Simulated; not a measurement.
## Electronic structure of NaCl (slab) in real space

The calculation's input:

```
crystal:
  lattice:
    - [8.0547591285, 0.0, 0.0]
    - [0.0, 8.0547591285, 0.0]
    - [0.0, 0.0, 21.6955748006]
  atoms:
    - { symbol: Na, position: [0.25, 0.25, 0.36873879] }
    - { symbol: Na, position: [0.25, 0.75, 0.36873879] }
    - { symbol: Na, position: [0.75, 0.25, 0.36873879] }
    - { symbol: Na, position: [0.75, 0.75, 0.36873879] }
    - { symbol: Cl, position: [0.5, 0.5, 0.36873879] }
    - { symbol: Cl, position: [0.5, 0.0, 0.36873879] }
    - { symbol: Cl, position: [0.0, 0.5, 0.36873879] }
    - { symbol: Cl, position: [0.0, 0.0, 0.36873879] }
    - { symbol: Na, position: [0.5, 0.5, 0.5] }
    - { symbol: Na, position: [0.5, 0.0, 0.5] }
    - { symbol: Na, position: [0.0, 0.5, 0.5] }
    - { symbol: Na, position: [0.0, 0.0, 0.5] }
    - { symbol: Cl, position: [0.75, 0.75, 0.5] }
    - { symbol: Cl, position: [0.75, 0.25, 0.5] }
    - { symbol: Cl, position: [0.25, 0.75, 0.5] }
    - { symbol: Cl, position: [0.25, 0.25, 0.5] }
    - { symbol: Na, position: [0.75, 0.75, 0.63126121] }
    - { symbol: Na, position: [0.75, 0.25, 0.63126121] }
    - { symbol: Na, position: [0.25, 0.75, 0.63126121] }
    - { symbol: Na, position: [0.25, 0.25, 0.63126121] }
    - { symbol: Cl, position: [0.0, 0.0, 0.63126121] }
    - { symbol: Cl, position: [0.0, 0.5, 0.63126121] }
    - { symbol: Cl, position: [0.5, 0.0, 0.63126121] }
    - { symbol: Cl, position: [0.5, 0.5, 0.63126121] }
basis:
  ecutwfc: 420
kpoints:
  mp_grid: { grid: [2, 2, 1] }
hamiltonian:
  xc: pbe
scf:
  occupations: { method: gaussian, width: 0.05 }
output:
  forces: true
  eigenvalues: true
  write_density: true
  write_potential: true
  elf: true
  volumetric_format: npy
relax:
  adjacent_minimum: "off"
  f_tol: 0.03
  max_steps: 70
  constraints: [{ sites: [0, 1, 2, 3, 4, 5, 6, 7] }]
efield:
  axis: 3
  dipole_correction: true
  ramp_width: 0.04
```

Launched as:

```sh
dft run input.yaml --threads 4 --pin off --max-ram 10240MiB --backend cpu --events-out ev --progress --plain --runs-dir out
```

The fields are those of the run's last geometry, not of the input's.

Level of theory: DFT PBE, scalar-relativistic, plane waves, PAW.

In a PAW calculation such maps are meaningful between the atoms, not at the nuclei.

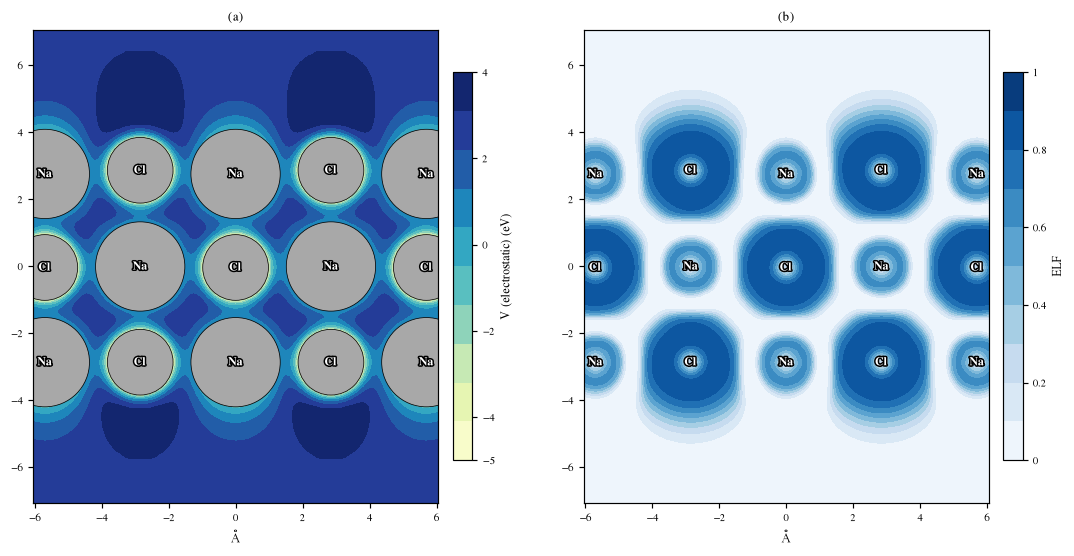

Figure 1. (a) electrostatic potential energy of an electron; (b) electron localisation function on the (11̄0) plane of the calculation cell, a cut from vacuum to vacuum. Grey discs cover the atomic cores in the potential map.

Read the bonding off the picture.

Answer.
- Atoms in the plane: Na and Cl.
- Na–Cl (2.79 Å): the ELF peaks at about 0.85 in the valence shell of Cl, 0.8 Å from its nucleus, and falls to about 0 next to Na: a largely ionic contact.
- Na–Cl (2.85 Å): the ELF peaks at about 0.85 in the valence shell of Cl, 0.8 Å from its nucleus, and falls to about 0 next to Na; an ionic contact with no shared pair.
- The features right at Na lie inside the PAW spheres, where the map follows smoothed inner orbitals and isn't to be read closely.

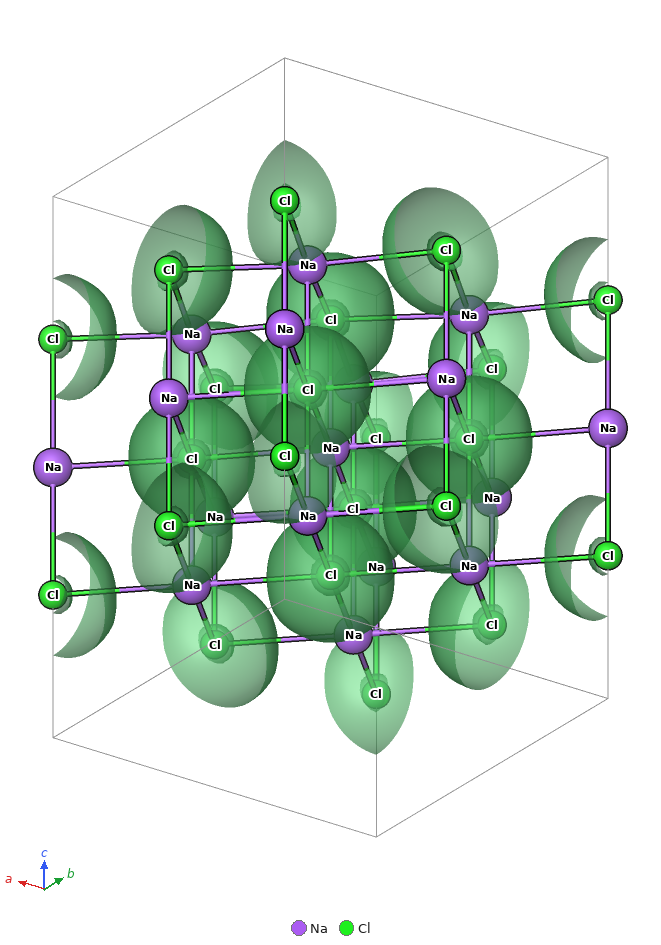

Figure 2. Isosurface of the ELF at 0.7 (green), seen at an oblique angle. Core shells and regions of very low density are left out. Sticks mark near contacts.

Identify the bonds, lone pairs and shells in this picture.

Answer. The surface consists of twelve regions wrapped around Cl (the valence shell of each), counted in one cell of 24 atoms. Counts are for one cell; the picture repeats the cell along the surface.

Does the calculation make it a metal, or give it a gap?

Answer. It is gapped, with a Kohn–Sham gap of 4.9 eV at the computed k-points (the band edges may lie off the mesh, which would make the gap smaller).

Timing: the PBE relaxation behind this (24 atoms in its input) needed 50 s (wall time) on 4 threads of Arm Neoverse N1, with a peak memory of 2.4 GiB. The host was shared with other jobs. The program was a development build.
